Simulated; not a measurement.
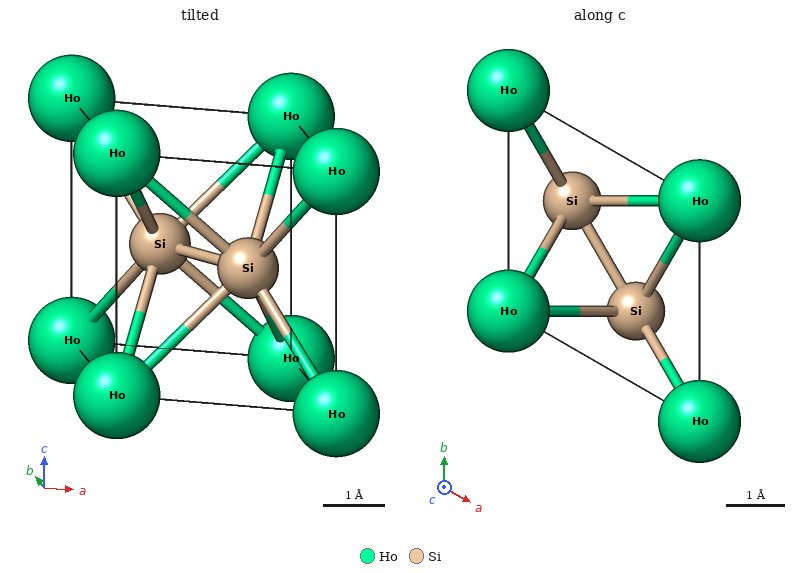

Drawn in the ball-and-stick manner and seen slightly off an axis and along the c axis. The conventional unit cell is outlined; an atom on or near a face, edge or corner is repeated at each equivalent position.

Unit-cell dimensions: a = 3.816 Å, b = 3.816 Å, c = 4.107 Å, α = 90.00°, β = 90.00°, γ = 120.00°.

What is the formula unit?

Answer. HoSi2. The cell holds 1 Ho, 2 Si, counting shared atoms by their share.

Identify the space group.

Answer. P6/mmm (No. 191), with Ho on 1a and Si on 2d.

Give the prototype.

Answer. AlB₂ type.

In how many dimensions do the bonds extend?

Answer. The bonds build a three-dimensional framework.

Starting structure: a structure as deposited in the Crystallography Open Database. Earlier steps of the study may have refined or changed the cell and positions. It was the input of a calculation with the program.

At this level of theory the cell isn't at rest (compressed, at 13 GPa), so its distances can differ from those at equilibrium, the more so the softer the solid.

Time and hardware: the run behind this (3 atoms in its input) took 6.8 min (wall time) on one thread (processor not recorded). The program was a development build.
